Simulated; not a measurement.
# Single-point calculation, with input and output: Ti

Ti (slab, 10 atoms in the cell), computed with DFT PBE, scalar-relativistic, plane waves, PAW, no spin polarisation.

The structure derives from an entry of the Crystallography Open Database. It belongs to a series of runs on one base structure; here: (1 0 1) slab cut from the bulk. Figures and captions count atoms from 1; the log counts them from 0 in places.

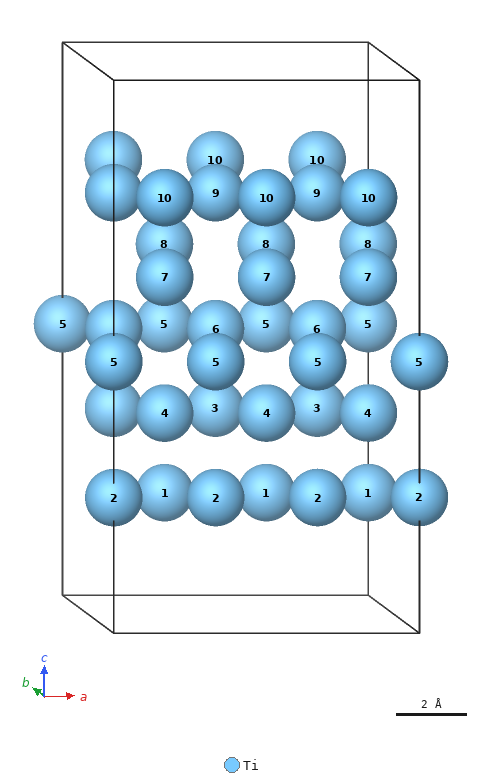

Figure 1. The input geometry (spheres-only view of the 3 × 1 repeat of the cell, with the vacuum cut short, seen slightly off an axis; atoms are numbered from 1 in the order of the input). An atom can appear more than once, as a periodic image.

### Results in brief

- outcome: converged
- electrons treated: 120
- free energy: −24992.8308 eV
- work function, top face: 4.02 eV
- work function, bottom face: 4.02 eV
- Fermi energy: 4.085 eV
- gap on the k-point mesh: none (metallic)
- work function (upper face): 4.02 eV
- largest force (length of the vector): 0.428 eV/Å
- hardware: 1 thread of Intel Xeon @ 2.50GHz (Skylake/Cascade Lake), 189 GiB of memory available, shared host
- wall time: 5.1 min
- peak memory: 1 GiB

### Remarks

The program warns: the k-point mesh lowers the symmetry that the run can use; the exchange-correlation potential is rough where the density is thin.

### The input
```yaml
crystal:
  lattice:
    - [2.9384580613, 0.0, 0.0]
    - [-1.4692290307, 5.3013487493, 0.0]
    - [0.0, 0.0, 24.3017502593]
  atoms:
    - { symbol: Ti, position: [0.7882169229, 0.5764338458, 0.3086197463] }
    - { symbol: Ti, position: [0.0574189139, 0.1148378277, 0.3239301666] }
    - { symbol: Ti, position: [0.4034288685, 0.806857737, 0.4004822681] }
    - { symbol: Ti, position: [0.6726308594, 0.3452617189, 0.4157926884] }
    - { symbol: Ti, position: [0.0186408141, 0.0372816282, 0.4923447899] }
    - { symbol: Ti, position: [0.287842805, 0.5756856101, 0.5076552101] }
    - { symbol: Ti, position: [0.6338527597, 0.2677055194, 0.5842073116] }
    - { symbol: Ti, position: [0.9030547506, 0.8061095013, 0.5995177319] }
    - { symbol: Ti, position: [0.2490647053, 0.4981294106, 0.6760698334] }
    - { symbol: Ti, position: [0.5182666962, 0.0365333924, 0.6913802537] }
basis:
  ecutwfc: 420
kpoints:
  mp_grid: { grid: [12, 7, 1] }
hamiltonian:
  xc: pbe
scf:
  occupations: { method: gaussian, width: 0.1 }
output:
  forces: true
  stress: true
  eigenvalues: true
  write_density: true
  write_potential: true
  elf: true
  volumetric_format: npy
efield:
  axis: 3
  dipole_correction: true
  ramp_width: 0.04
```

Command:
```bash
dft run input.yaml --threads 1 --pin off --max-ram 2560MiB --backend cpu --events-out ev --progress --plain --runs-dir out
```

### The program's output
```
Warning: crystal.symmetry: narrowed to the stabiliser of the k-point mesh — unitary ops 2 → 1; excluded 1 operation that carries a point of the 12×7×1 mesh (shift [0, 0, 0]) off the mesh (the run samples exactly the mesh kpoints.mp_grid names, as under crystal.symmetry.detect: false, and its converged state has the mesh's symmetry, not the crystal's; ε∞, the Born charges and the force constants of a linear response (`dielectric:` by the response, `phonons.method: dfpt`) are averaged over those of the crystal's operations that the state keeps within a tolerance, where `mesh_tensors`, `unaveraged_element` or `gamma_mean_max_change_ev_ang2` stands beside them; a row that `dielectric.field_direction` solves alone is averaged likewise, with nothing beside; a Γ-centred mesh of equal divisions is mapped onto itself by every operation and keeps the whole group, as does a half-shifted one under kpoints.further_shifts: images)
Engine: dft, x86_64-unknown-linux-gnu
Pseudopotentials: kind: paw
Pseudopotential: Ti, paw, valence charge 12, recommended cutoff 420 eV (normal), Ti.paw
Functional definition: PBE
  parameter kappa = 0.804
  parameter beta = 0.06672455060314922
  exchange = pbe_x(kappa = kappa, mu = beta*pi^2/3)
  correlation = pbe_c(beta = beta)
Crystal: 10 atoms, lattice volume = 378.568 Å³
Basis set: ecut = 420 eV, 7377 PW (Γ), exchange–correlation on 40×80×360 points (8 copies of the dense FFT grid, shifted against one another)
Bands: 72, of which v1, the nominal top of the filled ones, is band 60 counted from 1 (59 counted from 0)
Symmetry: 1 space group operations
k-points: 43 of 84 (time reversal used)
Non-local potential: Ti, projectors of the file, l = 0: 3, l = 1: 2, l = 2: 3, l = 3: 1
PAW form: soft (Blöchl's): semilocal exchange-correlation on the pseudo side does not see the compensation charge
PAW one-centre angular grid: Ti, 590 points (default); XC on 64 Gauss nodes
Initial density: superposition of atomic densities (neutral atoms: chi_scale 0, normalization atom), corrected by the library's trained network
Initial wavefunctions: pseudopotential atomic-orbital guess
Functional: x = pbe(κ = 0.804, μ = 0.2195149727645171), c = pbe(β = 0.06672455060314922)
SCF iter   1: F=—  HF=-24992.858646 eV  |F-HF|=—  |Δ(HF+E_count)|=         —  Δρ=7.48e-3  dr2=6.81e-1  ethr=1.77e-3  p=0.000 e·Å  D=2.57e-12 V/Å  ΔV_dip=-0.00 eV  dr2_dipole=2.75e-7  V_vac-E_F(+/−)=3.88/3.88 eV  ⟨swp⟩=9.4  Hψ=14578  notcnv=0
efield: sawtooth ramp at fractional position 0.9800 (placed from the atoms, in the widest stretch of the axis that holds none; the zero of the levels goes with the place), width 0.0400; the density the first Hamiltonian is built on has a dipole p = 0.000 e·Å; the dipole correction subtracts the counter field D = 2.57e-12 V/Å, which shifts the + side's vacuum level by -0.00 eV against the − side's; the planar-averaged density in the ramp window peaks in size at 1.1e-4 e/Å³
preconditioner: auto → LDOS  [metal: Δε(μ)=0.012 eV  Ē_g=2.146 eV  σ=0.100 eV  W_gap=0.07  n_scr=58 (ndim 8)  ℏωp=12.1 eV  f_vac=0.468  D(μ)=16.26/eV (n_scr^D=136)  β→1.0]
SCF iter   2: F=—  HF=-24992.835922 eV  |F-HF|=—  |Δ(HF+E_count)|=   2.27e-2  Δρ=3.34e-3  dr2=9.99e-2  ethr=5.68e-4  p=0.000 e·Å  D=4.23e-6 V/Å  ΔV_dip=-0.00 eV  dr2_dipole=2.07e-7  V_vac-E_F(+/−)=4.07/4.07 eV  ⟨swp⟩=2.1  Hψ=4715  notcnv=0  defer=93
SCF iter   3: F=—  HF=-24992.831187 eV  |F-HF|=—  |Δ(HF+E_count)|=   4.73e-3  Δρ=1.59e-3  dr2=2.34e-2  ethr=8.33e-5  p=0.000 e·Å  D=2.75e-5 V/Å  ΔV_dip=-0.00 eV  dr2_dipole=2.71e-7  V_vac-E_F(+/−)=4.04/4.04 eV  ⟨swp⟩=2.0  Hψ=4221  notcnv=0  defer=93
SCF iter   4: F=—  HF=-24992.830649 eV  |F-HF|=—  |Δ(HF+E_count)|=   5.38e-4  Δρ=4.10e-4  dr2=1.34e-3  ethr=1.95e-5  p=0.000 e·Å  D=2.22e-5 V/Å  ΔV_dip=-0.00 eV  dr2_dipole=8.26e-8  V_vac-E_F(+/−)=4.05/4.05 eV  ⟨swp⟩=2.0  Hψ=3471  notcnv=0  defer=93
SCF iter   5: F=—  HF=-24992.830704 eV  |F-HF|=—  |Δ(HF+E_count)|=   5.46e-5  Δρ=3.86e-4  dr2=1.51e-3  ethr=1.11e-6  p=0.000 e·Å  D=1.64e-5 V/Å  ΔV_dip=-0.00 eV  dr2_dipole=3.86e-10  V_vac-E_F(+/−)=4.04/4.04 eV  ⟨swp⟩=2.9  Hψ=4052  notcnv=0  defer=93
SCF iter   6: F=—  HF=-24992.830736 eV  |F-HF|=—  |Δ(HF+E_count)|=   3.23e-5  Δρ=1.09e-4  dr2=1.00e-4  ethr=1.11e-6  p=0.000 e·Å  D=1.26e-5 V/Å  ΔV_dip=-0.00 eV  dr2_dipole=7.40e-10  V_vac-E_F(+/−)=4.03/4.03 eV  ⟨swp⟩=2.0  Hψ=3338  notcnv=0  defer=93
SCF iter   7: F=—  HF=-24992.830732 eV  |F-HF|=—  |Δ(HF+E_count)|=   3.43e-6  Δρ=2.89e-5  dr2=7.90e-6  ethr=8.35e-8  p=0.000 e·Å  D=6.13e-6 V/Å  ΔV_dip=-0.00 eV  dr2_dipole=3.04e-11  V_vac-E_F(+/−)=4.02/4.02 eV  ⟨swp⟩=2.1  Hψ=3791  notcnv=0  defer=93
SCF iter   8: F=—  HF=-24992.830769 eV  |F-HF|=—  |Δ(HF+E_count)|=   3.69e-5  Δρ=9.68e-6  dr2=1.26e-6  ethr=6.58e-9  p=0.000 e·Å  D=3.27e-6 V/Å  ΔV_dip=-0.00 eV  dr2_dipole=5.18e-9  V_vac-E_F(+/−)=4.02/4.02 eV  ⟨swp⟩=2.3  Hψ=3951  notcnv=0  defer=56
SCF iter   9: F=—  HF=-24992.830770 eV  |F-HF|=—  |Δ(HF+E_count)|=   3.86e-7  Δρ=4.16e-6  dr2=2.16e-7  ethr=1.05e-9  p=0.000 e·Å  D=9.07e-7 V/Å  ΔV_dip=-0.00 eV  dr2_dipole=2.13e-9  V_vac-E_F(+/−)=4.02/4.02 eV  ⟨swp⟩=2.1  Hψ=3926  notcnv=0  defer=56
SCF iter  10: F=-24992.830770 eV  HF=-24992.830770 eV  |F-HF|=1.62e-8  |Δ(HF+E_count)|=   8.72e-8  Δρ=1.78e-6  dr2=2.49e-8  ethr=8.33e-11  p=0.000 e·Å  D=7.17e-7 V/Å  ΔV_dip=-0.00 eV  dr2_dipole=1.48e-9  V_vac-E_F(+/−)=4.02/4.02 eV  ⟨swp⟩=24.2  Hψ=23192  notcnv=0
SCF 1 converged in 10 iterations: F = -24992.830770 eV  dr2 = 2.49e-8
  greatest PAW one-centre occupation: 0.999 electrons in one spin orbital (limit 2), on the Ti atom at site 7 (counted from 0), in its partial waves of l = 0
```

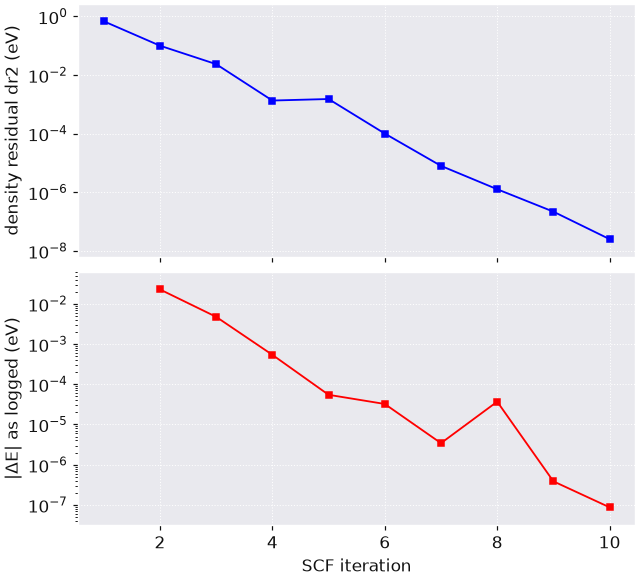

Figure 2. Convergence of the self-consistent field: density residual dr2 and size of the energy change against the SCF iteration. The residual falls almost steadily, with no more than small rises.

```
WARN: The output density's exchange-correlation potential varies sharply where the density is thin. Do not read a vacuum level from v_tot or v_xc, or from such a field of the output density. On a cell that repeats whose density bears no net charge and no dipole along the vacuum's axis use v_es (v_loc + v_h of the components); under efield.dipole_correction with no amplitude use v_es + v_field, which holds any external_charges[].barrier, or the levels of the report's work_function block, which leave it out; under a non-zero efield.amplitude the vacuum is tilted and has no level; on a cell that repeats and bears such a dipole with no correction it is tilted too, and efield.dipole_correction with no amplitude gives each side of its ramp a level where efield: is served; in a cell that repeats whose density bears a net charge (total_charge, or a fill off its count) it is curved and has none; of a slab under crystal.periodic whose density bears no net charge use v_es, which has a level on each side, short of where the two are joined; of another it falls or rises all the way out and has none; of a slab beside external_charges read slab_vacuum_level instead, which it has where they leave it neutral. The grid or the basis barely resolves most such structure, and the values can differ between equally converged runs; as a rule a tighter scf.convergence.dr2_threshold does not remove it. Where the density itself ripples (under the LDA too) a higher basis.ecutwfc lessens it. The files hold the spikes' plane waves up to the density's cutoff. Files: v_tot_of_output_density and the like, and their columns of v_z.tsv (output.write_potential); v_xc_of_output_density and the like, and their columns of v_comp_z.tsv (output.write_potential_components). Measured: with its Gaussian average of σ = 0.25 Å subtracted twice, the exchange-correlation potential is over 0.1 eV at 2040 of the grid points where the equally averaged density (valence and model cores) is under 1e-3 e/Å³, and 0.944 eV at the most among them, at an averaged density of 1.5e-7 e/Å³. The input density's (outcome.potential() and, of a run that writes arrays, v_tot and v_xc) is over 0.1 eV, so measured, at 1 points of its own thin density, 0.125 eV at the most. See output.write_potential in the manual, Limitations
SCF converged after 10 iterations
Free energy (F): -24992.830770 eV
Harris-Foulkes:  -24992.830770 eV  (|F-HF|=1.62e-8)
Internal energy: -24992.741662 eV  (E = F + TS)
E sigma→0 (E₀):  -24992.786216 eV
Entropy (-TS):   -0.089107 eV (-8.911 meV/atom)
Fermi energy:    4.085127 eV
Dipole field:    D = 0.000038 V/Å  (p = 0.000080 e·Å, saw-weighted, corrected)
Work function:   Φ+ = 4.0165 eV   Φ− = 4.0175 eV
Levels:          The Fermi level and band energies are counted from a zero that moves with the ramp; work functions are not
--- Per-component energies (eV) ---
  E_band       = -2687.818719
  E_kinetic    = 2714.366845
  E_local      = -109234.713862  (includes V_loc(G=0)·N_el)
  E_nonlocal   = 84.461924
  E_hartree    = 53334.378332
  E_xc         = -968.456997
  E_vxc        = -1210.916932  (∫ρ·V_xc dr)
  E_paw        = -10476.419661  (= ΣΔE_a)
  E_vpaw       = -1709.772860  (= ΣTr[D̂ρ^β])
  E_aug_tail   = 0.001159  (compensation charges beyond the density's cutoff)
  E_efield     = 0.000000  (sawtooth field / dipole correction)
  E_vefield    = 0.000000  (∫n·V_field dr)
  E_ewald      = 39553.640598
  E_smearing   = -0.089107  (= −TS)
  E_closure    = 0.000000  (closes the sum)
  Σ components = -24992.830770   (vs F -24992.830770, Δ=0.00e0)
--- Forces (eV/Å), atoms counted from 1 ---
  atom   1  Ti     0.00007590    -0.11929753     0.38266740
  atom   2  Ti    -0.00028649     0.30879438     0.29614281
  atom   3  Ti     0.00038620    -0.19981536    -0.33986281
  atom   4  Ti    -0.00002341    -0.03569420    -0.33611496
  atom   5  Ti    -0.00076044     0.10852191     0.12213178
  atom   6  Ti     0.00076029    -0.10852501    -0.12212612
  atom   7  Ti     0.00002349     0.03570968     0.33610417
  atom   8  Ti    -0.00038610     0.19979309     0.33985849
  atom   9  Ti     0.00028655    -0.30873732    -0.29617146
  atom  10  Ti    -0.00007598     0.11925477    -0.38266190
  max |Σ_I F_I| component: 3.26e-5 eV/Å
--- Stress (GPa, compression-positive) ---
       -2.242908      -0.001513       0.000109
       -0.001513      -1.622245      -0.194967
        0.000109      -0.194967      -1.320133
  P = ⅓ Tr σ = -1.7284 GPa (-17.284 kbar)
--- Band table (eV; the first three rows and the last of 43) ---
  k-point 0: bands = ["-52.8425", "-52.8422", "-52.7252", "-52.7211", "-52.6921", "-52.6445", "-52.6037", "-52.5845", "-52.5832", "-52.5809", "-29.3260", "-29.3057", "-29.2535", "-29.2484", "-29.2352", "-29.2181", "-29.1945", "-29.0745", "-29.0240", "-28.9761", "-28.9104", "-28.9103", "-28.8303", "-28.8261", "-28.8207", "-28.7957", "-28.7853", "-28.7821", "-28.7605", "-28.7407", "-28.7347", "-28.7249", "-28.7246", "-28.7005", "-28.7003", "-28.6657", "-28.6512", "-28.6404", "-28.6197", "-28.5988", "-1.7888", "-1.0013", "0.0335", "1.0006", "1.4698", "1.5821", "1.7014", "1.9290", "2.2168", "2.4080", "3.1099", "3.1266", "3.3224", "3.4197", "3.7175", "3.8304", "4.0327", "4.0837", "4.1284", "4.1552", "4.3503", "4.6444", "4.6965", "4.8428", "4.9734", "4.9851", "5.0611", "5.0852", "5.1405", "5.1549", "5.2457", "5.2739"]
  k-point 1: bands = ["-52.8405", "-52.8402", "-52.7258", "-52.7228", "-52.6892", "-52.6422", "-52.6041", "-52.5975", "-52.5858", "-52.5718", "-29.3130", "-29.2969", "-29.2562", "-29.2278", "-29.2132", "-29.2066", "-29.1683", "-29.0702", "-29.0316", "-28.9823", "-28.9130", "-28.9128", "-28.8657", "-28.8524", "-28.8156", "-28.7933", "-28.7918", "-28.7800", "-28.7571", "-28.7498", "-28.7369", "-28.7184", "-28.7175", "-28.7009", "-28.6934", "-28.6933", "-28.6494", "-28.6414", "-28.6331", "-28.6019", "-1.6590", "-0.8788", "0.1461", "1.0968", "1.4172", "1.4770", "1.5861", "1.8542", "2.2055", "2.4234", "2.9364", "3.2674", "3.3661", "3.3760", "3.6179", "3.7895", "3.9681", "4.0686", "4.1226", "4.1724", "4.3722", "4.5820", "4.6453", "4.8268", "4.8661", "4.9027", "4.9090", "5.0297", "5.0527", "5.1072", "5.1939", "5.2111"]
  k-point 2: bands = ["-52.8358", "-52.8356", "-52.7284", "-52.7269", "-52.6793", "-52.6360", "-52.6179", "-52.6061", "-52.5876", "-52.5669", "-29.2921", "-29.2779", "-29.2266", "-29.1875", "-29.1707", "-29.1542", "-29.1208", "-29.0619", "-29.0353", "-28.9964", "-28.9186", "-28.9180", "-28.9157", "-28.9073", "-28.8601", "-28.8088", "-28.8030", "-28.7781", "-28.7692", "-28.7504", "-28.7409", "-28.7387", "-28.7125", "-28.6992", "-28.6891", "-28.6888", "-28.6777", "-28.6443", "-28.6394", "-28.6112", "-1.2819", "-0.5261", "0.4639", "0.8038", "1.1793", "1.3644", "1.5638", "1.8861", "2.1623", "2.3928", "2.7940", "3.0625", "3.3002", "3.4595", "3.6079", "3.6945", "3.8170", "3.9137", "4.0398", "4.1782", "4.3102", "4.4627", "4.6131", "4.7073", "4.7355", "4.8285", "4.8327", "4.9257", "4.9394", "5.0153", "5.0860", "5.0862"]
  k-point 42: bands = ["-52.7941", "-52.7940", "-52.6884", "-52.6884", "-52.6051", "-52.5993", "-52.5865", "-52.5751", "-52.5690", "-52.5637", "-29.2769", "-29.2708", "-29.2505", "-29.2402", "-29.2107", "-29.2013", "-29.1698", "-29.1511", "-29.1232", "-29.1061", "-29.0587", "-29.0553", "-29.0354", "-29.0054", "-28.9853", "-28.9558", "-28.9063", "-28.8650", "-28.8595", "-28.8463", "-28.8376", "-28.8281", "-28.8186", "-28.7979", "-28.7692", "-28.7516", "-28.7485", "-28.7308", "-28.7173", "-28.6893", "1.6125", "1.7307", "1.7914", "1.8437", "2.0526", "2.1679", "2.2496", "2.2666", "2.4678", "2.6194", "2.6542", "2.7926", "3.0733", "3.1965", "3.2272", "3.3526", "3.3726", "3.5933", "3.7396", "3.9928", "4.1251", "4.2872", "4.4461", "4.4940", "4.5364", "4.6066", "4.7959", "4.8670", "4.9580", "5.0720", "5.2514", "5.3489"]
```

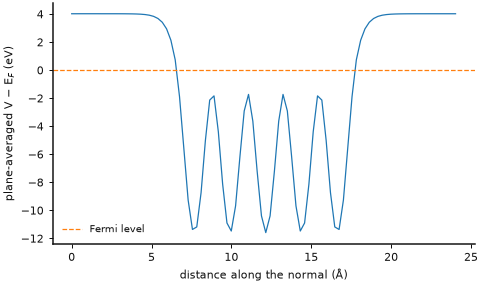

Figure 3. Plane average of the electrostatic potential energy of an electron across the cell, from the Fermi level. The vacuum level lies 4.02 eV above the Fermi level.

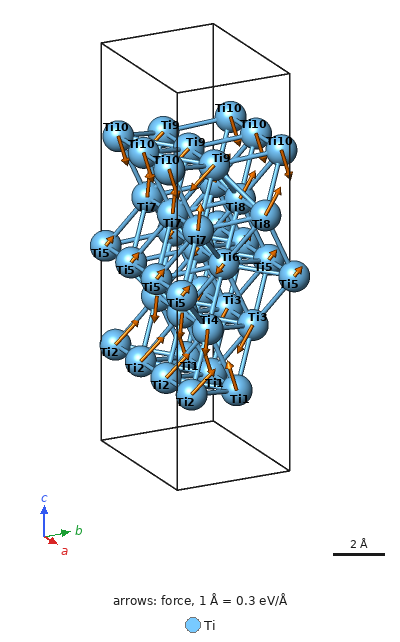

Figure 4. Forces on the atoms as orange arrows (ball-and-stick view of the 3 × 1 repeat of the cell, with the vacuum cut short, seen slightly off an axis; atoms are numbered from 1 in the order of the input). The largest act on Ti2, Ti9 (0.43 eV/Å); Ti1, Ti10 (0.40 eV/Å); Ti3, Ti8 (0.39 eV/Å); Ti4, Ti7 (0.34 eV/Å), among others. The geometry is not a stationary point of this energy.

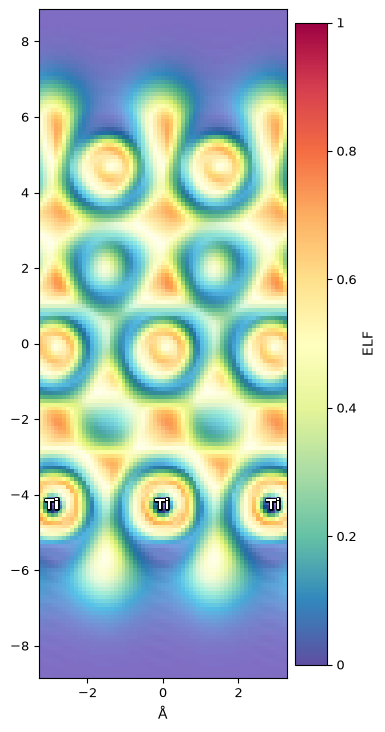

Figure 5. Electron localisation function on the (010) plane of the calculation cell, a cut from vacuum to vacuum. Atoms in the plane: Ti. Ti–Ti (2.94 Å): the ELF is about 0.25 at the midpoint (no shared electron pair). The strong features right at Ti lie inside the PAW spheres (semicore, d or f shells) and say nothing about bonding. The fields are those of the smooth PAW valence density.

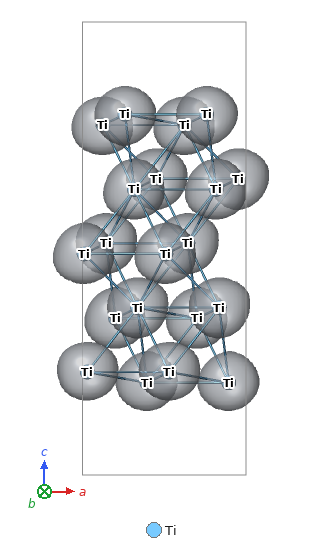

Figure 6. Isosurface of the valence pseudo-density at 0.3 e/Å³ (grey), seen along the b axis. Sticks mark near contacts. At this value the density breaks into separate islands; it holds about 80 % of the electrons treated as valence (semicore included). It is pinched off along the Ti–Ti (2.88 Å) and Ti–Ti (2.94 Å) contacts. On the grid the lowest density along these lines, outside the cores, is 0.2 e/Å³ (Ti–Ti, 2.88 Å) and 0.19 e/Å³ (Ti–Ti, 2.94 Å).
